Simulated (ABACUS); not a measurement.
Single-point calculation at one volume of an equation of state of BN (part 2 of 2)

Continued. System: BN (P6₃/mmc, 4 atoms in the cell). Method: Kohn-Sham DFT of a periodic cell, PBEsol, PseudoDojo NC SR 0.4.1 PBEsol standard, no spin polarisation (ABACUS 3.10.1); cutoff 1142.88 eV, 12×12×4 k-mesh, fermi-dirac of 0.05 eV. The structure derives from an entry of the Crystallography Open Database. It belongs to a series of runs on one base structure; here: volume scaled by 1.04.

Geometry of the input (Å; fractional positions):
```
2.5311  0.0000  0.0000
-1.2656  2.1920  0.0000
0.0000  0.0000  6.7230
N  0.6667  0.3333  0.2500
N  0.3333  0.6667  0.7500
B  0.6667  0.3333  0.7500
B  0.3333  0.6667  0.2500
```

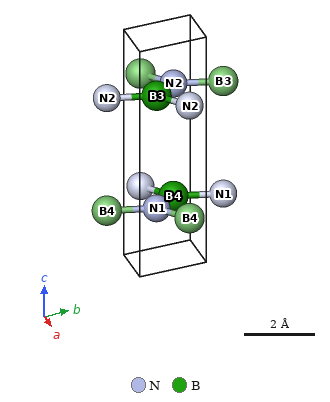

Figure 1. The structure (ball-and-stick view of the cell of the calculation, seen slightly off an axis; neighbours outside the cell are drawn fainter; atoms are numbered from 1 in the order of the input). An atom can appear more than once, as a periodic image.

What the program printed, continued
```
 number of pseudo atomic orbitals for B is 2
WARNING: norm of atomic wavefunction # 1 of atomic type B is 0.999867, renormalized
WARNING: norm of atomic wavefunction # 2 of atomic type B is 0.997368, renormalized

 -------------------------------------------
 SELF-CONSISTENT
 -------------------------------------------
                                 init_chg = atomic

 PW ALGORITHM --------------- ION=   1  ELEC=   1--------------------------------

 Density error is 0.699030541701
                          Error Threshold = 0.01
----------------------------------------------------------
     Energy           Rydberg                 eV
----------------------------------------------------------
 E_KohnSham     -53.2784275455       -724.8901950987
 E_Harris       -48.9911618399       -666.5589526628
 E_Fermi        0.3481278992         4.7365230623
----------------------------------------------------------

 PW ALGORITHM --------------- ION=   1  ELEC=   2--------------------------------

 Density error is 0.20474557607
                          Error Threshold = 0.00436894088563
----------------------------------------------------------
     Energy           Rydberg                 eV
----------------------------------------------------------
 E_KohnSham     -53.4337339246       -727.0032467900
 E_Harris       -54.9527441939       -747.6704417737
 E_Fermi        0.4767094703         6.4859650868
----------------------------------------------------------

 PW ALGORITHM --------------- ION=   1  ELEC=   3--------------------------------

 Density error is 0.00592854186281
                          Error Threshold = 0.00127965985044
----------------------------------------------------------
     Energy           Rydberg                 eV
----------------------------------------------------------
 E_KohnSham     -53.4754651938       -727.5710298367
 E_Harris       -53.0795825914       -722.1847707050
 E_Fermi        0.4472101842         6.0846067086
----------------------------------------------------------

 PW ALGORITHM --------------- ION=   1  ELEC=   4--------------------------------

 Density error is 0.000345972869084
                          Error Threshold = 3.70533866425e-05
----------------------------------------------------------
     Energy           Rydberg                 eV
----------------------------------------------------------
 E_KohnSham     -53.4769799883       -727.5916396724
 E_Harris       -53.4479280230       -727.1963674073
 E_Fermi        0.4543151886         6.1812752532
----------------------------------------------------------

 PW ALGORITHM --------------- ION=   1  ELEC=   5--------------------------------

 Density error is 2.48134215607e-05
                          Error Threshold = 2.16233043178e-06
----------------------------------------------------------
     Energy           Rydberg                 eV
----------------------------------------------------------
 E_KohnSham     -53.4770658188       -727.5928074562
 E_Harris       -53.4672084821       -727.4586915105
 E_Fermi        0.4546393208         6.1856852981
----------------------------------------------------------

 PW ALGORITHM --------------- ION=   1  ELEC=   6--------------------------------

 Density error is 3.74003272768e-07
                          Error Threshold = 1.55083884755e-07
----------------------------------------------------------
     Energy           Rydberg                 eV
----------------------------------------------------------
 E_KohnSham     -53.4770699838       -727.5928641245
 E_Harris       -53.4790955778       -727.6204237452
 E_Fermi        0.4554422629         6.1966098852
----------------------------------------------------------

 PW ALGORITHM --------------- ION=   1  ELEC=   7--------------------------------

 Density error is 6.56363237486e-08
                          Error Threshold = 2.3375204548e-09
----------------------------------------------------------
     Energy           Rydberg                 eV
----------------------------------------------------------
 E_KohnSham     -53.4770701490       -727.5928663717
 E_Harris       -53.4754951199       -727.5714370023
 E_Fermi        0.4553921752         6.1959284072
----------------------------------------------------------

 PW ALGORITHM --------------- ION=   1  ELEC=   8--------------------------------

 Density error is 8.20243664705e-10
                          Error Threshold = 4.10227023429e-10
----------------------------------------------------------
     Energy           Rydberg                 eV
----------------------------------------------------------
 E_KohnSham     -53.4770701623       -727.5928665527
 E_KS(sigma->0) -53.4770701623       -727.5928665527
 E_Harris       -53.4771434921       -727.5938642557
 E_band         -3.1631811025        -43.0372867998
 E_one_elec     -16.5384893781       -225.0176918552
 E_Hartree      16.4035729572        223.1820597763
 E_xc           -17.0751398687       -232.3191963608
 E_Ewald        -36.2670138726       -493.4380381130
 E_entropy(-TS) 0.0000000000         0.0000000000
 E_descf        0.0000000000         0.0000000000
 E_exx          0.0000000000         0.0000000000
 E_Fermi        0.4554515327         6.1967360076
----------------------------------------------------------

 charge density convergence is achieved
 final etot is -727.59286655 eV
 EFERMI = 6.1967360076 eV

 STATE ENERGY(eV) AND OCCUPATIONS    NSPIN == 1
 1/15 kpoint (Cartesian) = 0.0000 0.0000 0.0000 (3223 pws)
       1       -13.2088     0.00347222
       2       -12.9291     0.00347222
       3       -1.74068     0.00347222
       4       0.329584     0.00347222
       5        2.99417     0.00347222
       6        2.99417     0.00347222
       7        3.02929     0.00347222
       8        3.02929     0.00347222
       9        9.34515    1.56249e-30
      10        14.2501    3.89234e-73
      11        15.6810    1.44995e-85
      12        15.6810    1.44995e-85

 2/15 kpoint (Cartesian) = -0.032924 0.019008 0.0000 (3232 pws)
       1       -13.0754      0.0208333
       2       -12.8001      0.0208333
       3       -1.55772      0.0208333
       4       0.493669      0.0208333
       5        2.44270      0.0208333
       6        2.47255      0.0208333
       7        2.73978      0.0208333
       8        2.77894      0.0208333
       9        9.59257    6.65147e-32
      10        14.1649    1.28313e-71
      11        15.4661    6.39255e-83
      12        15.6865    7.78632e-85

 3/15 kpoint (Cartesian) = -0.065847 0.038017 0.0000 (3244 pws)
       1       -12.6824      0.0208333
       2       -12.4204      0.0208333
       3       -1.01556      0.0208333
       4       0.975801      0.0208333
       5        1.04599      0.0208333
       6        1.08243      0.0208333
       7        2.12080      0.0208333
       8        2.16780      0.0208333
       9        10.2369    1.68490e-37
      10        13.7955    2.07459e-68
      11        15.0356    3.50760e-79
      12        15.1459    3.86794e-80

 4/15 kpoint (Cartesian) = -0.098771 0.057025 0.0000 (3264 pws)
       1       -12.0560      0.0208333
       2       -11.8176      0.0208333
       3      -0.724630      0.0208333
       4      -0.667592      0.0208333
       5      -0.138810      0.0208333
       6        1.40359      0.0208333
       7        1.45744      0.0208333
       8        1.73884      0.0208333
       9        11.1555    1.76916e-45
      10        12.8442    3.79629e-60
      11        13.3828    7.96396e-65
      12        14.6061    1.88780e-75

 5/15 kpoint (Cartesian) = -0.13169 0.076034 0.0000 (3280 pws)
       1       -11.2618      0.0208333
       2       -11.0615      0.0208333
       3       -2.48522      0.0208333
       4       -2.40817      0.0208333
       5       0.787578      0.0208333
       6       0.846117      0.0208333
       7        1.00924      0.0208333
       8        2.68803      0.0208333
       9        11.0420    1.71164e-44
      10        11.8185    3.07874e-51
      11        12.2380    6.99452e-55
      12        14.2613    1.86737e-72

 6/15 kpoint (Cartesian) = -0.16462 0.095042 0.0000 (3286 pws)
       1       -10.4686      0.0208333
       2       -10.3322      0.0208333
       3       -3.88551      0.0208333
       4       -3.80625      0.0208333
       5       0.383475      0.0208333
       6       0.444667      0.0208333
       7        2.24533      0.0208333
       8        3.57206      0.0208333
       9        9.27522    3.79619e-29
      10        10.4620    1.86875e-39
      11        13.1891    3.83617e-63
      12        14.0427    1.47694e-70

[... levels at 9 further k points ...]

------------------------------------------------------------------------------------------
 TOTAL-FORCE (eV/Angstrom)
------------------------------------------------------------------------------------------
                        N1         0.0000000000         0.0000000000         0.0000000000
                        N2         0.0000000000         0.0000000000         0.0000000000
                        B1         0.0000000000         0.0000000000         0.0000000000
                        B2         0.0000000000         0.0000000000         0.0000000000
------------------------------------------------------------------------------------------

----------------------------------------------------------------
 TOTAL-STRESS (KBAR)
----------------------------------------------------------------
      -102.1222720170        -0.0000000000         0.0000000000
         0.0000000000      -102.1222720117         0.0000000000
        -0.0000000000         0.0000000000         5.6684132628
----------------------------------------------------------------
 TOTAL-PRESSURE: -66.192044 KBAR

 --------------------------------------------
 !FINAL_ETOT_IS -727.5928665526679424 eV
 --------------------------------------------
```

Standard output
```
ABACUS v3.10.1

               Atomic-orbital Based Ab-initio Computation at UStc

 UNIFORM GRID DIM        : 27 * 27 * 75
 UNIFORM GRID DIM(BIG)   : 27 * 27 * 75
 ---------------------------------------------------------
 Self-consistent calculations for electrons
 ---------------------------------------------------------
 SPIN    KPOINTS         PROCESSORS  THREADS
 1       57              4           4
 ---------------------------------------------------------
 Use plane wave basis
 ---------------------------------------------------------
 ELEMENT NATOM       XC
 N       2
 B       2
 ---------------------------------------------------------
 Initial plane wave basis and FFT box
 ---------------------------------------------------------
 -------------------------------------------
 SELF-CONSISTENT :
 -------------------------------------------
 START CHARGE      : atomic
 ITER       ETOT/eV          EDIFF/eV         DRHO
 DA1     -7.24890195e+02   0.00000000e+00   6.9903e-01
 DA2     -7.27003247e+02  -2.11305169e+00   2.0475e-01
 DA3     -7.27571030e+02  -5.67783047e-01   5.9285e-03
 DA4     -7.27591640e+02  -2.06098356e-02   3.4597e-04
 DA5     -7.27592807e+02  -1.16778385e-03   2.4813e-05
 DA6     -7.27592864e+02  -5.66682660e-05   3.7400e-07
 DA7     -7.27592866e+02  -2.24722356e-06   6.5636e-08
 DA8     -7.27592867e+02  -1.80971870e-07   8.2024e-10
----------------------------------------------------------------
 TOTAL-STRESS (KBAR)
----------------------------------------------------------------
      -102.1222720170        -0.0000000000         0.0000000000
         0.0000000000      -102.1222720117         0.0000000000
        -0.0000000000         0.0000000000         5.6684132628
----------------------------------------------------------------
 TOTAL-PRESSURE: -66.192044 KBAR
```

Hardware used: 4 MPI ranks of Intel Xeon 6975P-C (Granite Rapids). The host was shared with other jobs.
